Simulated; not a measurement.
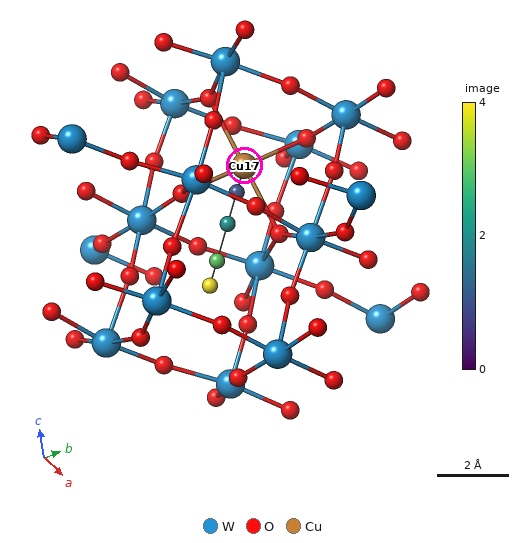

A nudged-elastic-band calculation for a defect cell of composition CuW$_{4}$O$_{12}$ (17 atoms in the cell). Images are numbered from 0 (start) to 4 (end). The start is drawn whole; smaller spheres mark the moving atoms (Cu) in the later images, joined by lines and coloured by the number of the image. The picture is a ball-and-stick view of the atoms within 6.1 Å of the middle of the path, seen slightly off an axis. The moving atom is ringed, with any periodic copies. Bonds to atoms that aren't drawn are left out.

All numbers below come from DFT PBE, scalar-relativistic, plane waves, PAW.

The input:
```yaml
crystal:
  lattice:
    - [-3.8261309315, 3.8261309315, 3.8261309315]
    - [3.8261309315, -3.8261309315, 3.8261309315]
    - [3.8261309315, 3.8261309315, -3.8261309315]
  atoms:
    - { symbol: W, position: [-0.0115923495, 0.4913388042, 0.4714828961] }
    - { symbol: W, position: [0.5198478719, 0.0169290182, 0.528529685] }
    - { symbol: W, position: [0.4801266754, 0.5086467607, -0.002919543] }
    - { symbol: W, position: [0.0115923495, -0.0169585819, 0.002919543] }
    - { symbol: O, position: [0.2143454129, 0.7519637945, 0.466298929] }
    - { symbol: O, position: [0.7856720004, 0.2480434202, 0.5337101425] }
    - { symbol: O, position: [0.785681805, 0.751951869, 0.0376290889] }
    - { symbol: O, position: [0.2143471017, 0.248048131, -0.0376323564] }
    - { symbol: O, position: [0.2956687888, 0.4952778078, 0.6992906916] }
    - { symbol: O, position: [0.7043567237, -0.0963809623, 0.699620647] }
    - { symbol: O, position: [0.7040226028, 0.5047227506, 0.3003794242] }
    - { symbol: O, position: [0.2959955989, 0.0963645814, 0.300711115] }
    - { symbol: O, position: [0.0449870991, 0.7520851941, 0.7909547109] }
    - { symbol: O, position: [0.5388879897, 0.2479281596, 0.7929104277] }
    - { symbol: O, position: [0.4611301187, 0.7540163948, 0.2090419059] }
    - { symbol: O, position: [-0.0449589786, 0.2459813313, 0.2071032704] }
    - { symbol: Cu, position: [0.5000096055, 0.5000228289, 0.4999998001] }
basis:
  ecutwfc: 420
  xc_grid: 2
kpoints:
  mp_grid: { grid: [3, 3, 3], shift: [0.0, 0.0, 0.0] }
hamiltonian:
  xc: pbe
scf:
  occupations: { method: gaussian, width: 0.02 }
output:
  forces: true
neb:
  images: 3
  f_tol: 0.05
  max_iterations: 70
  order_check: false
  final_atoms:
    - { symbol: W, position: [0.0169290182, 0.4883993331, 0.4970811463] }
    - { symbol: W, position: [0.4913388042, 0.0198559081, 0.5029311537] }
    - { symbol: W, position: [0.5086467607, 0.5115663037, 0.0285200853] }
    - { symbol: W, position: [-0.0169585819, -0.0198781249, -0.0285509314] }
    - { symbol: O, position: [0.2480434202, 0.7143332777, 0.4623714198] }
    - { symbol: O, position: [0.7519637945, 0.2856648655, 0.5376183816] }
    - { symbol: O, position: [0.751951869, 0.7143227801, -0.033729936] }
    - { symbol: O, position: [0.248048131, 0.2856804874, 0.0337010293] }
    - { symbol: O, position: [0.2479281596, 0.4550177319, 0.7090401699] }
    - { symbol: O, position: [0.7520851941, -0.0388695168, 0.707098095] }
    - { symbol: O, position: [0.7540163948, 0.5449744889, 0.2928862761] }
    - { symbol: O, position: [0.2459813313, 0.0388780609, 0.2909403099] }
    - { symbol: O, position: [0.0963645814, 0.7956534664, 0.8003689824] }
    - { symbol: O, position: [0.5047227506, 0.2043433264, 0.8007001479] }
    - { symbol: O, position: [0.4952778078, 0.7959871161, 0.199609019] }
    - { symbol: O, position: [-0.0963809623, 0.2039983907, 0.1992623141] }
    - { symbol: Cu, position: [0.5000228289, 2.30287e-05, 1.32234e-05] }
```

Command:
```bash
dft run input.yaml --threads 4 --pin off --max-ram 10240MiB --backend cpu --events-out ev --progress --plain --runs-dir out
```

What moves, how far, and at what cost in energy?

The Cu atom travels furthest, 3.83 Å from end to end, along [0 −1 −1], on a straight line. At the highest image its nearest neighbour (O) is 1.86 Å away, against 2.18 Å at the start, and the surrounding atoms stand up to 0.27 Å off the mean of their end positions. The barrier is about 0.64 eV in both directions, with image 2 at the top; the ends have the same energy. The band converged in 29 iterations. The largest component of the band force went from 2.7 to 0.047 eV/Å. The climbing image converged on the top of the path. Its curvatures weren't checked.

Limits of the set-up: the cell has an odd number of electrons but was run without spin polarisation; the periodic images lie only 6.6 Å apart, so the values are limited by the cell's size.

Timing: a run of the PBE path search behind this (17 atoms in its input) needed 9.6 min of wall time on 4 threads of Intel Xeon Platinum 8259CL (Skylake/Cascade Lake), with a peak memory of 1.4 GiB. The host was shared, so the time is rough. The program was a development build.
